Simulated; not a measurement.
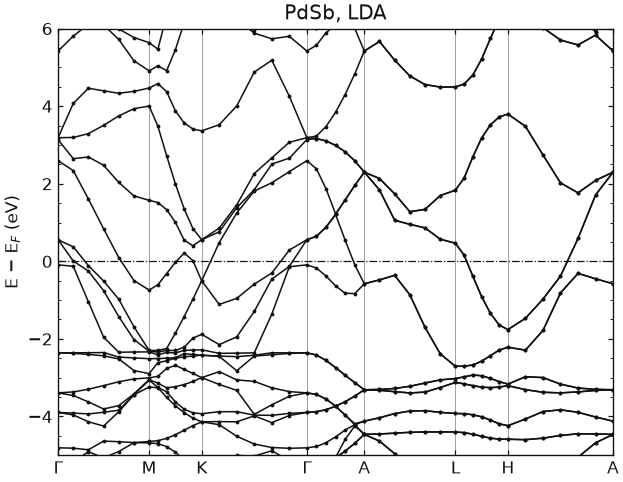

Band structure. Energies are counted from the Fermi level. The path runs straight from each named point to the next. The path has few k points, so lines between them are rough.

Structure: NiAs-type PdSb, space group P6_3/mmc (No. 194), 4 atoms in the cell; a = 4.075 Å, c = 5.591 Å (hexagonal axes).

LDA, all-electron LAPW, no spin polarisation, no spin-orbit coupling, 8×8×5 k mesh, Fermi-Dirac smearing of 0.05 eV.

Is there a gap at the Fermi level?

Answer. A metal: bands cross the Fermi level along this path.

Which levels at M lie nearest to the Fermi level?

Answer. At M the nearest levels lie 0.74 eV below and 1.57 eV above the Fermi level.

Spin-orbit coupling is left out, which matters for Sb. Bands are joined in order of energy, so crossings between the computed points show as kinks or gaps.

Cost: the LDA band structure behind this (4 atoms in its input) needed 21 s of wall time on 2 threads of AMD EPYC 7R13 (Zen 3), with a peak memory of 0.57 GiB. The host was shared, and the program was a development build.
